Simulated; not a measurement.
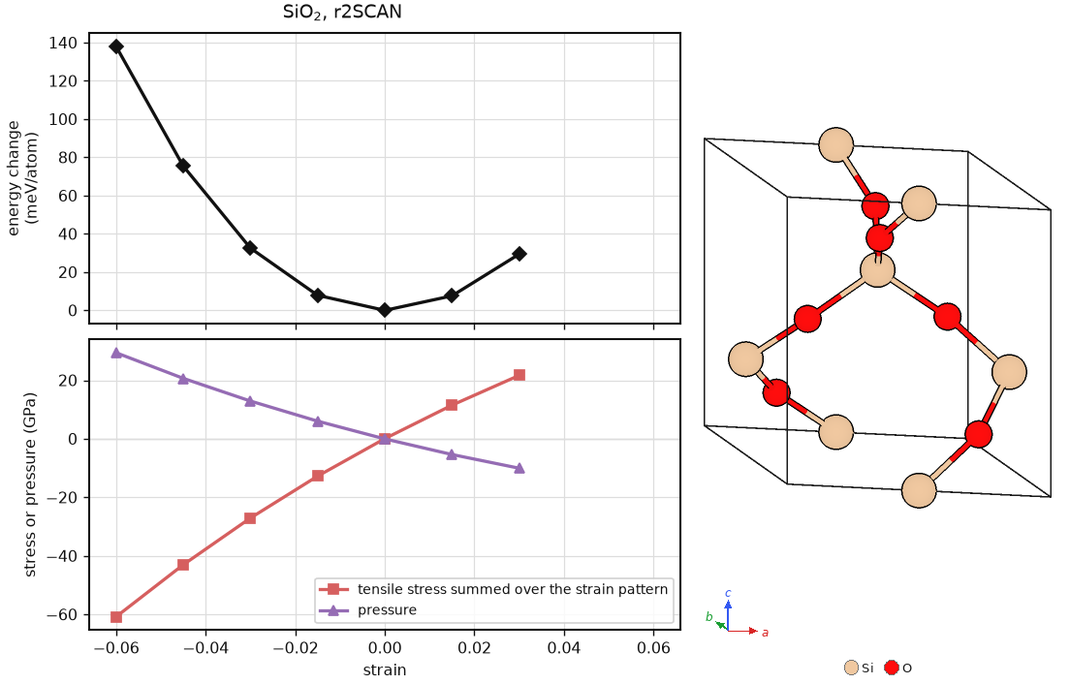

The plot gives the computed energy change, tensile stress summed over the strain pattern and pressure against strain for SiO₂, space group P6_422 (No. 181). The cell is drawn beside the plot.

Starting cell:
```yaml
crystal:
  lattice:
    - [5.05968, 0.00000, 0.00000]
    - [-2.52984, 4.38181, 0.00000]
    - [0.00000, 0.00000, 5.54109]
  atoms:
    - { symbol: Si, position: [0.00000, 0.50000, 0.33333] }
    - { symbol: Si, position: [0.50000, 0.50000, 0.66667] }
    - { symbol: Si, position: [0.50000, 0.00000, 0.00000] }
    - { symbol: O, position: [0.58350, 0.79175, 0.83333] }
    - { symbol: O, position: [0.79175, 0.58350, 0.50000] }
    - { symbol: O, position: [0.79175, 0.20825, 0.16667] }
    - { symbol: O, position: [0.41650, 0.20825, 0.83333] }
    - { symbol: O, position: [0.20825, 0.41650, 0.50000] }
    - { symbol: O, position: [0.20825, 0.79175, 0.16667] }
```

Method: homogeneous strain of a crystal along one Voigt pattern with engineering shear, fractional coordinates fixed, by plane-wave density functional theory with PAW datasets, free energies less that of the undisturbed cell, pressure positive in compression; scalar-relativistic. Level: r2SCAN, no spin polarisation.

wave cutoff 500 eV; k mesh 6×6×4; occupations Gaussian; smearing width 0.05 eV; k shift (0, 0, 0) (mesh steps); start relaxed; strain pattern (1, 1, 0, 0, 0, 0) (xx yy zz yz xz xy with engineering shear).

The points at strain 0.0450, 0.0525 and 0.0600 are left out of the plot. What values does the calculation give there?

```json
{"strain": "0.0450", "energy change (meV/atom)": "64", "tensile stress summed over the strain pattern (GPa)": "30.7", "pressure (GPa)": "-14.1"}
{"strain": "0.0525", "energy change (meV/atom)": "86", "tensile stress summed over the strain pattern (GPa)": "34.8", "pressure (GPa)": "-16.0"}
{"strain": "0.0600", "energy change (meV/atom)": "111", "tensile stress summed over the strain pattern (GPa)": "38.7", "pressure (GPa)": "-17.7"}
```

Time and hardware: 10 of the runs behind this (r2SCAN single point; inputs of 9 atoms) took 4.7 to 11 s of wall time each (median 8.2 s), on 2 threads of Arm Neoverse V2 or Intel Xeon 6975P-C (Granite Rapids). Launch command: `dft run input.yaml --threads 2 --pin off --max-ram 5120MiB --backend cpu --events-out ev --progress --plain --runs-dir out`. The hosts were shared, so the times are rough. The program was a development build.
